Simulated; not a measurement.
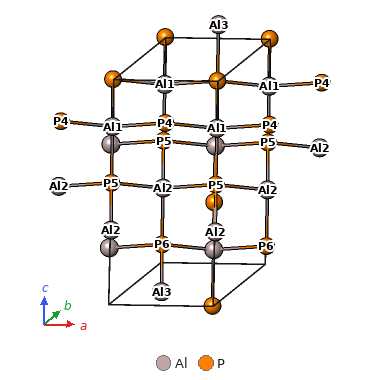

Three computed energy maps of cells of AlP. The picture above is the structure of the first map.

Map 1

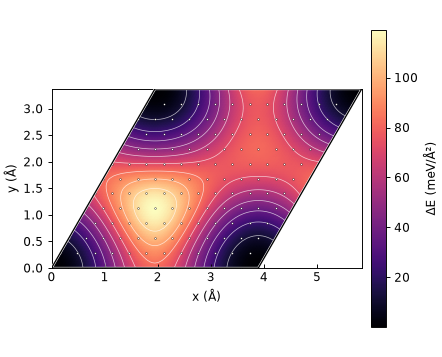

AlP (F-43m, No. 216; 6 atoms in the cell). Gamma surface: rigid slide across a plane, one fault a cell; the plane is (1 −1 1) of the conventional cell, and the faces at the cut hold P and Al. Places are given modulo a cell vector. The map is drawn in real space over the plane of the slide. Nothing is relaxed (rigid halves, spacing across the cut fixed). The grid has 12 × 12 points; 31 points were computed and 113 follow by symmetry. Energies: meV/Å², counted from the lowest grid point. The band gap closes in part of the range. Theory: DFT PBE, scalar-relativistic, plane waves, PAW. Settings: cutoff 420 eV, k-mesh 8×8×3 in the order of the run's cell vectors, gaussian smearing 0.05 eV, no spin polarisation.

Drawn: a smooth colour map with a few white contour lines, dots at the grid points, the outline of one cell of the plane. Between grid points the surface is interpolated.

Map 2

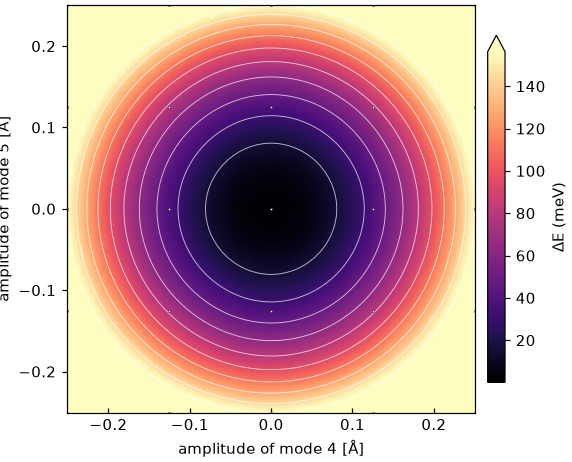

AlP (F-43m, No. 216; 4 atoms in the cell). 
- The energy is mapped over two normal modes frozen in (zone-centre modes of the 4-atom cell of this scan, which folds in the wave vector (0, 0, 1/2) of the primitive cell).
- First axis: amplitude of mode 4 (107 cm⁻¹), largest displacement. Second axis: amplitude of mode 5 (107 cm⁻¹), largest displacement.
- Nothing is relaxed (the cell and all other modes fixed).
- The scan uses a 5 × 5 grid; 13 points were computed and 12 follow by symmetry.
- Points are written as (first, second).
- Energies are in meV per cell, from the lowest grid point.
- These are results of an electronic-structure code, DFT PBE, scalar-relativistic, plane waves, PAW, not measurements. Settings: cutoff 420 eV, k-mesh 9×9×8 in the order of the run's cell vectors, gaussian smearing 0.05 eV, no spin polarisation.

The picture shows a smooth colour map with a few white contour lines, dots at the grid points, one colour for all values above the top of the scale. Between grid points the surface is interpolated.

Map 3

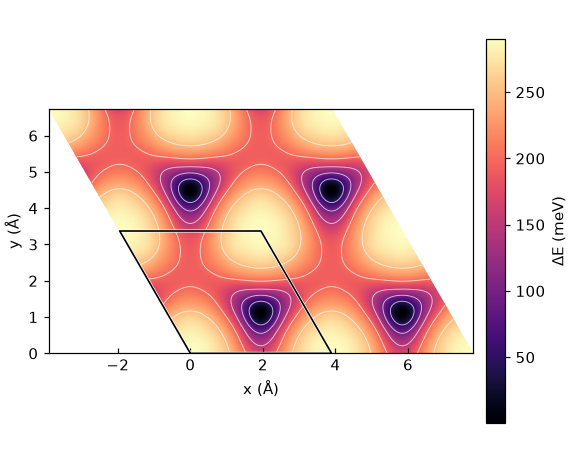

Mg on an AlP(111) slab cut from the F-43m phase, its upper half relaxed before the scan (16 atoms of substrate and one adsorbate in a 2 × 2 cell). Mg is moved over the surface cell; relaxed at each place: the height of the adsorbate's atoms; substrate rigid; the origin of the map has the adsorbate above P9. Places are given modulo a cell vector. The map is drawn in real space over the plane of the surface. The grid has 6 × 6 points; 10 points were computed and 26 follow by symmetry. Places are given in fractions of the 1 × 1 surface cell. Energies: meV, counted from the lowest grid point. Level of theory: DFT PBE, scalar-relativistic, plane waves, PAW. Settings: cutoff 420 eV, k-mesh 6×6×1, gaussian smearing 0.05 eV, no spin polarisation.

Drawn: a smooth colour map with a few white contour lines, the outline of one cell of the 2 × 2 shown. Between grid points the surface is interpolated.

> What does each map show?

Map 1: The lowest grid point is at (0/12, 0/12) of the cell vectors. No other kind of well shows on this grid. The highest grid point, (4/12, 4/12) of the cell vectors, lies 119 meV/Å² above the lowest. On the interpolated surface the easiest way out of the lowest well to its copy in the next cell or period passes a barrier of about 77 meV/Å².
Map 2: The lowest grid point is at (0.000 Å, 0.000 Å). It is the only kind of minimum in the scanned range. The highest grid point, (−0.251 Å, −0.251 Å), lies 335 meV above the lowest. The gap on the k-mesh is 1.7 eV at the lowest point and runs from 1.2 to 1.7 eV over the map.
Map 3: The lowest grid point is at a threefold hollow, (4/6, 2/6) of the cell vectors. The highest grid point, the top site over a surface P atom, (0/6, 0/6) of the cell vectors, lies 290 meV above the lowest. On the interpolated surface the easiest way out of the lowest well to its copy in the next cell or period passes a barrier of about 192 meV. At the lowest point the adsorbate has 3 P at 2.85 Å as nearest neighbours, at the highest 1 P at 3.38 Å. Its relaxed height above the top atom is 1.75 Å at the lowest and 3.38 Å at the highest point.

> Maps 1, 2 start from a relaxed reference structure. Do they show a way to lower its energy?

No. In each of them the reference is the lowest point, within the accuracy of the grid, so it is stable against the distortions scanned (other distortions weren't tried).

PAW datasets: the set soft_1.

Run times: 3 timed runs behind this (inputs of 4 to 17 atoms) took 10 to 45 min of wall time each, on 1 to 2 threads of Arm Neoverse N1 or Arm Neoverse V1. Launch command of the longest: `dft run input.yaml --threads 1 --pin off --max-ram 3072MiB --backend cpu --events-out ev --progress --plain --runs-dir out`. The hosts were shared, and the program was a development build.
